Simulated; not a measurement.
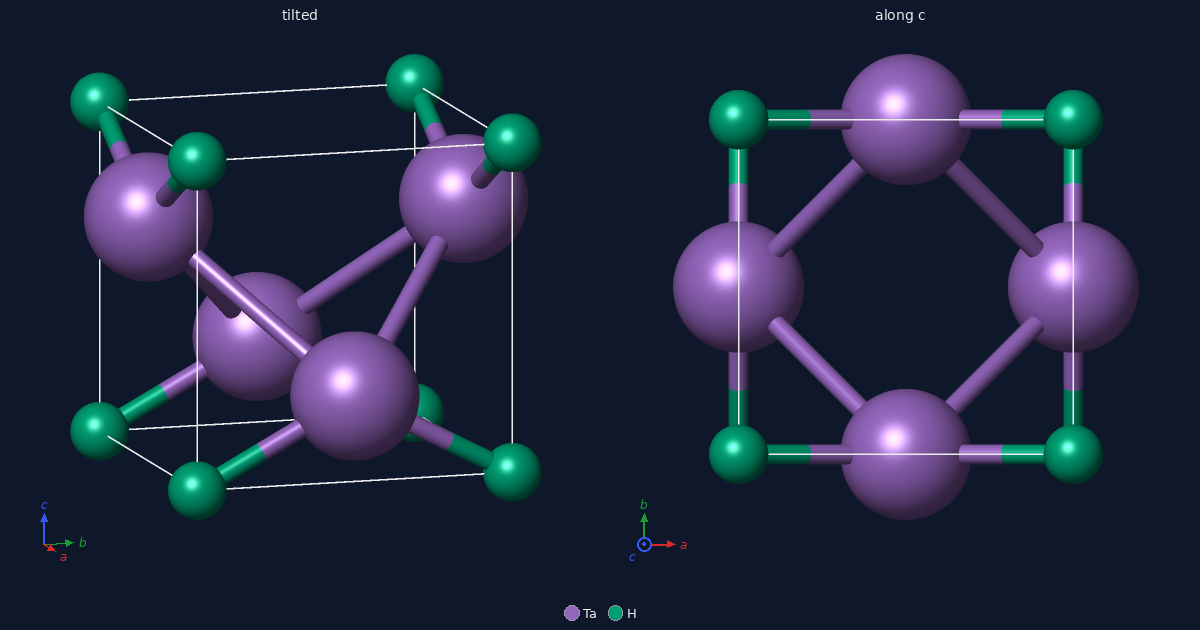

Ball-and-stick drawing of the structure, looking slightly off an axis and along the c axis. Atoms at the boundary of the conventional unit cell (the box) are drawn once for each face, edge or corner they touch. Cell: a = 3.38 Å, b = 3.38 Å, c = 3.43 Å, α = 90.00°, β = 90.00°, γ = 90.00°.

Its origin is a structure listed in the Materials Project. Earlier steps of the study may have refined or changed the cell and positions. It was run through an electronic-structure code as a DFT input.

> Summary of the structure:

The stoichiometry is Ta₂H. The lattice is primitive tetragonal and the space group P-4m2 (No. 115). It has 3 atoms to the cell (2 Ta, 1 H). Each Ta atom is coordinated by eight Ta and two H (about 2.9 to 3.0 Å to Ta, 1.9 Å to H). The coordination shell of H holds four Ta in a distorted tetrahedral arrangement at about 1.9 Å. Some metal-metal contacts may not be counted. The bonds build a three-dimensional framework.

Level of theory and settings: DFT PBEsol, scalar-relativistic, plane waves, PAW, a plane-wave cutoff of 420 eV, a 14×14×14 sampling of the Brillouin zone, Gaussian smearing of 0.1 eV, no spin polarisation.

> Is the electronic structure metallic or gapped?

No gap: in this calculation bands cross the Fermi level.

> What Bader charges do the atoms carry?

Ta +0.33 e; H -0.67 e.

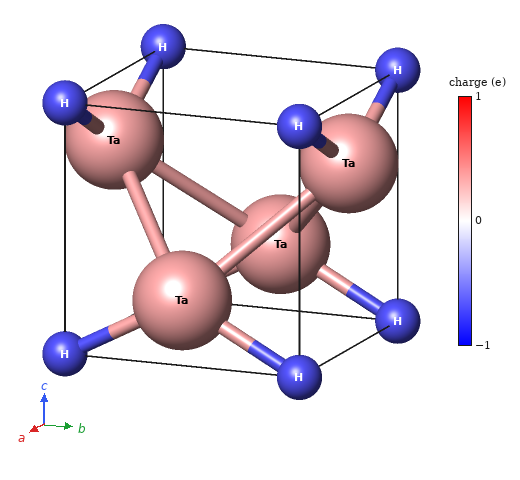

The atoms coloured by those charges. The run's cell of 3 atoms is drawn.

> Does the calculation find this structure at rest?

No. The largest force is 0.02 eV/Å. The pressure is -6.3 GPa, so the cell would contract.

Run time: the PBEsol single point behind this (3 atoms in its input) took 1.9 min on one thread of Intel Xeon Platinum 8259CL (Skylake/Cascade Lake), with a peak memory of 0.56 GiB. Command: `dft run input.yaml --threads 1 --pin off --max-ram 2560MiB --backend cpu --events-out ev --progress --plain --runs-dir out`. The host was shared, and the program was a development build.
